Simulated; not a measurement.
Al3Ru2

```xyz
10
Lattice="3.0778 0.0000 0.0000 0.0000 3.0778 0.0000 0.0000 0.0000 14.2862" Properties=species:S:1:pos:R:3 pbc="T T T"
Al    0.0000    0.0000    0.0000
Al    1.5389    1.5389    7.1431
Al    1.5389    1.5389    4.3741
Al    0.0000    0.0000   11.5173
Al    0.0000    0.0000    2.7690
Al    1.5389    1.5389    9.9121
Ru    1.5389    1.5389    1.5125
Ru    0.0000    0.0000    8.6556
Ru    0.0000    0.0000    5.6306
Ru    1.5389    1.5389   12.7737
```

Space group I4/mmm; a cell that goes back to a database of computed crystals (as listed there, or changed since), not necessarily the ambient phase; computed without spin polarisation.

The calculation used DFT PBEsol, scalar-relativistic, plane waves, PAW.

> What will maps of the valence pseudo-density and electron localisation function show?

Al–Al (2.77 Å): the density is about 0.23 e/Å³ at the midpoint; the ELF is about 0.45 at the midpoint.

> Metal or insulator at this level of theory?

It is metallic or semimetallic at this level of theory: no gap opens.

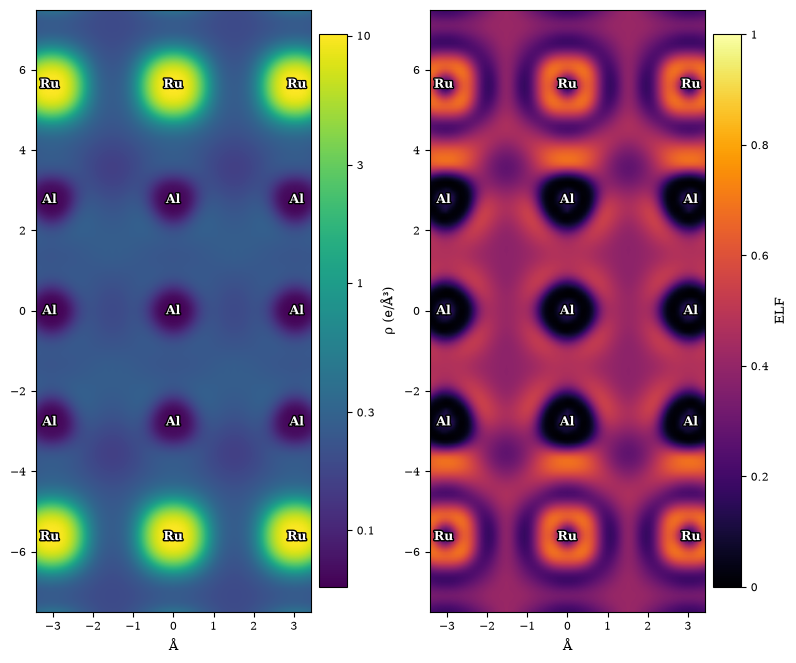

Computed valence pseudo-density and electron localisation function on the (010) plane of the conventional cell, in this order. 

The density is the valence pseudo-density of a PAW calculation; it isn't the true density close to the nuclei.

Run time: the PBEsol single point behind this (5 atoms in its input) took 36 s of wall time on one thread of Intel Xeon Platinum 8375C (Ice Lake), with a peak memory of 0.71 GiB. Command: `dft run input.yaml --threads 1 --pin off --max-ram 2560MiB --backend cpu --events-out ev --progress --plain --runs-dir out`. The host was shared with other jobs. The program was a development build.
